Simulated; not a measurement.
Take the following structure.

```yaml
crystal:
  lattice:
    - [3.07780, 0.00000, 0.00000]
    - [0.00000, 3.07780, 0.00000]
    - [0.00000, 0.00000, 14.28620]
  atoms:
    - { symbol: Al, position: [0.00000, 0.00000, 0.00000] }
    - { symbol: Al, position: [0.50000, 0.50000, 0.30618] }
    - { symbol: Al, position: [0.00000, 0.00000, 0.19382] }
    - { symbol: Ru, position: [0.50000, 0.50000, 0.10587] }
    - { symbol: Ru, position: [0.00000, 0.00000, 0.39413] }
    - { symbol: Al, position: [0.50000, 0.50000, 0.50000] }
    - { symbol: Al, position: [0.00000, 0.00000, 0.80618] }
    - { symbol: Al, position: [0.50000, 0.50000, 0.69382] }
    - { symbol: Ru, position: [0.00000, 0.00000, 0.60587] }
    - { symbol: Ru, position: [0.50000, 0.50000, 0.89413] }
```

> Before looking at a picture, describe the arrangement of atoms.

Its composition is Al₃Ru₂. It is body-centred tetragonal, space group I4/mmm (No. 139). It has 10 atoms to the cell (6 Al, 4 Ru).

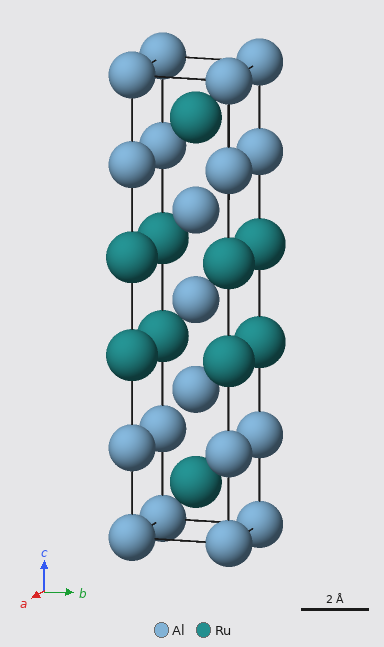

An orthographic spheres-only view of the structure, slightly off an axis. The parallelepiped is the conventional unit cell.

The cell started as a structure listed in the Materials Project. Earlier steps of the study may have refined or changed the cell and positions. The program was used for an electronic-structure calculation on it.

Time and hardware: a run of the PBE single point behind this (5 atoms in its input) took 5 s (wall time) on one thread of Arm Neoverse V1, with a peak memory of 0.39 GiB. Command: `dft run input.yaml --threads 1 --pin off --max-ram 2560MiB --backend cpu --events-out ev --progress --plain --runs-dir out`. The host was shared, and the program was a development build.
